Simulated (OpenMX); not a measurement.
# A series of single points on Al

System: Al (1 atom in the cell).
Method: Kohn-Sham DFT of a periodic cell, PBE, OpenMX 2013 PBE set, no spin polarisation (OpenMX 3.8.5).

The 7 runs differ only in the geometry, by an even scaling of the cell at fixed fractional positions. The structure derives from a Materials Project entry.

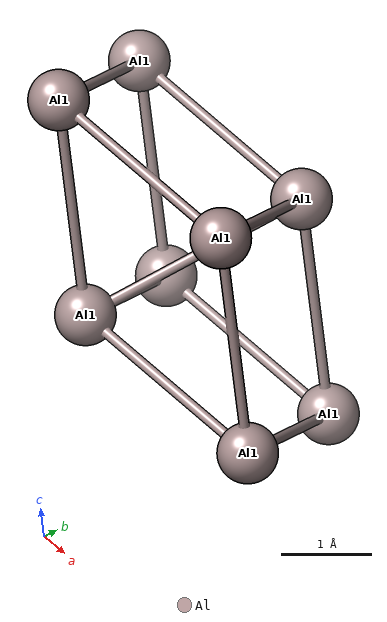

Figure 1. The structure of run 4 (ball-and-stick view of the cell of the calculation, seen slightly off an axis; atoms are numbered from 1 in the order of the input).

### Input of run 4
```
System.CurrrentDirectory             ./
System.Name                          Al
DATA.PATH                            ./DFT_DATA13
level.of.stdout                      1
level.of.fileout                     0
Species.Number                       1
<Definition.of.Atomic.Species
  Al  Al7.0-s2p2d1           Al_PBE13
Definition.of.Atomic.Species>

Atoms.Number                         1
Atoms.SpeciesAndCoordinates.Unit     FRAC
<Atoms.SpeciesAndCoordinates
    1  Al    0.0000000000    0.0000000000    0.0000000000   1.500  1.500
Atoms.SpeciesAndCoordinates>

Atoms.UnitVectors.Unit               Ang
<Atoms.UnitVectors
    -1.5912186900    1.5912186900    1.5912186900
     1.5912186900   -1.5912186900    1.5912186900
     1.5912186900    1.5912186900   -1.5912186900
Atoms.UnitVectors>

scf.XcType                           GGA-PBE
scf.SpinPolarization                 off
scf.ElectronicTemperature            580.226
scf.energycutoff                     260.0
scf.maxIter                          100
scf.EigenvalueSolver                 band
scf.Kgrid                            13 13 13
scf.Mixing.Type                      rmm-diisk
scf.Init.Mixing.Weight               0.05
scf.Min.Mixing.Weight                0.001
scf.Max.Mixing.Weight                0.3
scf.Mixing.History                   25
scf.Mixing.StartPulay                8
scf.criterion                        1.0e-8
scf.stress.tensor                    on
MD.Type                              nomd
```

Command:
```bash
openmx Al.dat -nt 1 > Al.std
```

Run 3 has the same physical settings and fractional positions; its lattice vectors (Å) are:
```
  -1.580539    1.580539    1.580539
   1.580539   -1.580539    1.580539
   1.580539    1.580539   -1.580539
```

### Results, with one run withheld

```tsv
run	volume per atom (Å³)	free energy per atom, from the lowest run given (meV)
1	15.149	35.25
2	15.471	20.82
3	15.793	?
4	16.116	3.85
5	16.438	0.44
6	16.760	0.00
7	17.083	2.24
```

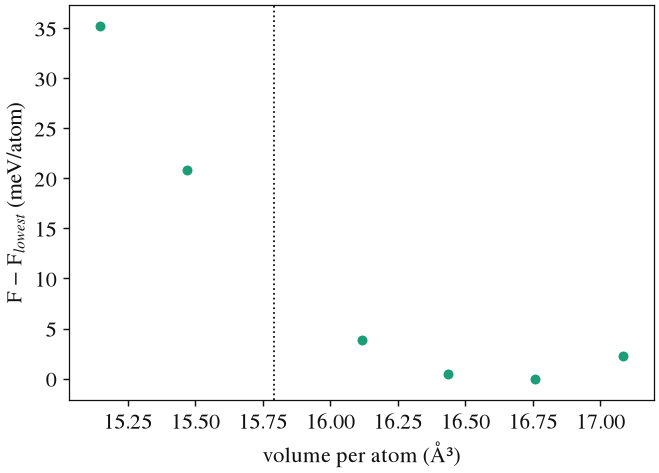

Figure 2. Free energy per atom of the runs given; the dotted line marks run 3.

Estimate the energy of run 3 from the others.

A cubic polynomial in V^(−2/3) (the Birch–Murnaghan form), fitted to the 6 runs given, misses them by at most 0.02 meV per atom. With x = V^(−2/3) − 0.15654 Å⁻², it reads F = 3.3799 + 2237.2 x + 3.5655e+05 x² + 6.4998e+05 x³ (meV per atom). At run 3 it gives 10.51 meV per atom, and the run itself gives 10.51. The fit has its minimum at 16.648 Å³ per atom, where V d²F/dV² gives 70.5 GPa: the bulk modulus at this level, since symmetry fixes the shape and the positions.

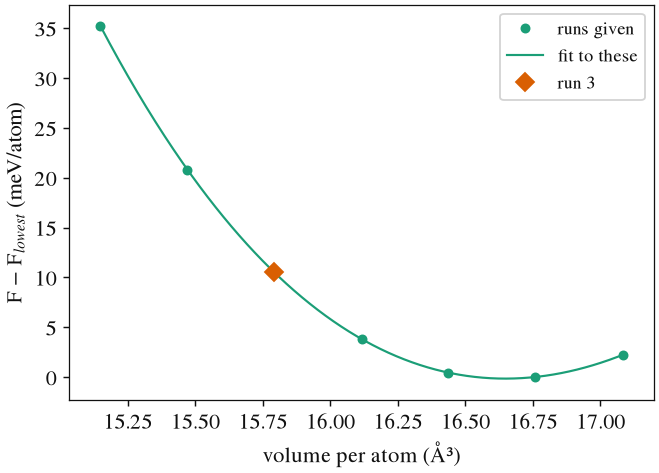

Figure 3. The fit and the withheld run.

### Some lines of the output (run 3)
```
[...]
  Cell_Volume =    106.579134230991 (Bohr^3)
        Total energy (Hartree) at MD = 1
   kloop=0
   kloop=1
   kloop=1098
```

Notes: With a small basis of atomic orbitals these values can differ much from converged plane-wave results.

Run times: 7 timed runs behind this (PBE single point) took 16 to 18 s of wall time each (median 16 s), on one thread of Arm Neoverse V2. The hosts were shared with other jobs.
